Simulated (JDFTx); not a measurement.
**A series of single points on CdS**

System: CdS (F-43m, 2 atoms in the cell).
Method: Kohn-Sham DFT of a periodic cell, PBE, PseudoDojo-SR-PBE-0.5-standard, no spin polarisation (JDFTx 1.7.0 (patched build)).

The 7 runs differ only in the geometry, by an even scaling of the cell at fixed fractional positions. The structure derives from an entry of the Crystallography Open Database.

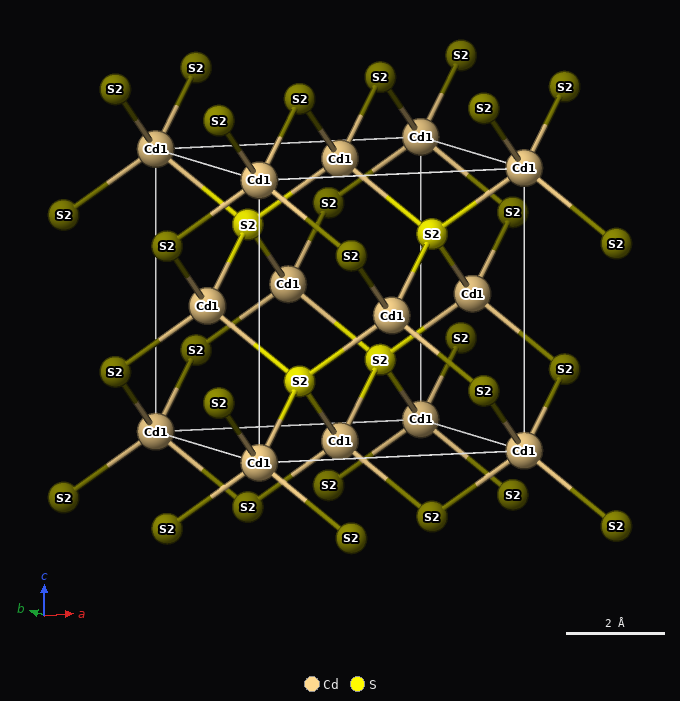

Figure 1. The structure of run 4 (ball-and-stick view of the cell 4 times as large as that of the calculation, set on its symmetry axes, seen slightly off an axis; neighbours outside the cell are drawn fainter; atoms are numbered from 1 in the order of the input).

## Input of run 4
```
lattice \
    0.0000000000     5.5113862425     5.5113862425 \
    5.5113862425     0.0000000000     5.5113862425 \
    5.5113862425     5.5113862425     0.0000000000
coords-type Lattice
ion Cd     0.0000000000     0.0000000000     0.0000000000 1
ion S      0.7500000000     0.7500000000     0.7500000000 1

ion-species pseudo/Cd.upf
ion-species pseudo/S.upf
elec-cutoff 51 408
elec-ex-corr gga-PBE
kpoint-folding 8 8 8
elec-smearing Fermi 0.0018374661
elec-n-bands 19
electronic-SCF nIterations 100 energyDiffThreshold 1e-09
electronic-minimize nIterations 30 energyDiffThreshold 1e-7
forces-output-coords Cartesian

dump-name run.$VAR
dump End Ecomponents EigStats BandEigs Kpoints Forces Stress
```

Command:
```bash
jdftx -c 1 -i CdS.in -o CdS.out
```

Run 2 differs from it as follows:
```diff
-    0.0000000000     5.5113862425     5.5113862425 \
-    5.5113862425     0.0000000000     5.5113862425 \
-    5.5113862425     5.5113862425     0.0000000000
+    0.0000000000     5.4368989190     5.4368989190 \
+    5.4368989190     0.0000000000     5.4368989190 \
+    5.4368989190     5.4368989190     0.0000000000
```

## Results, with one run withheld

| run | volume per atom (Å³) | free energy per atom, from the lowest run given (meV) | pressure (GPa) | gap on the mesh (eV) |
| --- | --- | --- | --- | --- |
| 1 | 23.319 | 57.80 | 7.54 | 1.28 |
| 2 | 23.815 | ? | ? | ? |
| 3 | 24.312 | 21.37 | 4.26 | 1.19 |
| 4 | 24.808 | 10.27 | 2.86 | 1.15 |
| 5 | 25.304 | 3.29 | 1.60 | 1.10 |
| 6 | 25.800 | 0.00 | 0.47 | 1.06 |
| 7 | 26.296 | 0.04 | −0.55 | 1.02 |

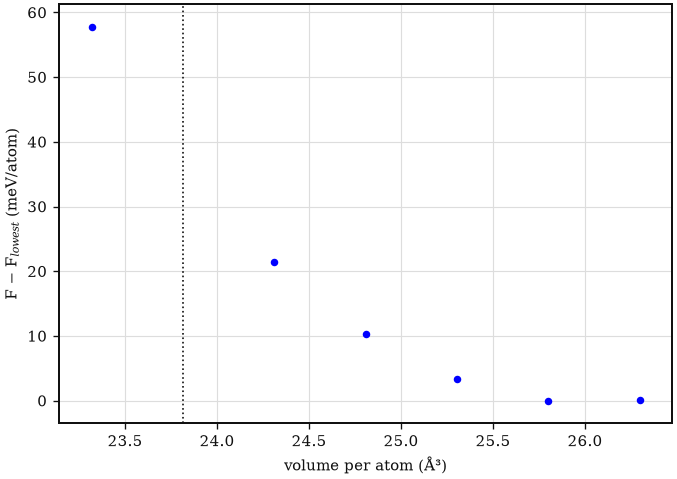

Figure 2. Free energy per atom of the runs given; the dotted line marks run 2.

What should run 2 give?

A cubic polynomial in V^(−2/3) (the Birch–Murnaghan form), fitted to the 6 runs given, misses them by under 0.01 meV per atom. With x = V^(−2/3) − 0.11715 Å⁻², it reads F = 8.0411 + 5083.2 x + 7.7255e+05 x² + 1.5248e+06 x³ (meV per atom). At run 2 it gives 37.06 meV per atom, and the run itself gives 37.04. The slope of the fit gives a pressure −dF/dV of 5.85 GPa there, and the run prints 5.81 GPa. The fit has its minimum at 26.039 Å³ per atom, where V d²F/dV² gives 53.7 GPa: the bulk modulus at this level, since symmetry fixes the shape and the positions. The gap on the mesh goes, without turning, from 1.28 eV in run 1 to 1.02 eV in run 7; run 2 has 1.23 eV. These are gaps of this functional on this mesh, which can miss the band edges; they aren't the measured gap.

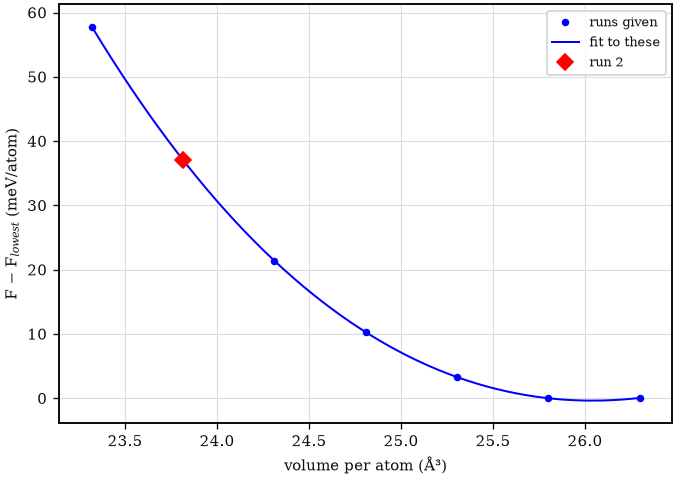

Figure 3. The fit and the withheld run.

## Some lines of the output (run 2)
```
[...]
unit cell volume = 321.428
     Etot =     -178.2759427928306195
        F =     -178.2759427946862445
	HOMO-LUMO gap: +0.045275
	Optical gap  : +0.045275 at state 0 ( [ +0.000000 +0.000000 +0.000000 ] spin 0 )
```

Run times: 7 timed runs behind this (PBE equation of state; inputs of 2 atoms) took 3.8 to 4.1 min of wall time each (median 3.9 min), on one thread of Arm Neoverse V1. The hosts were shared with other jobs.
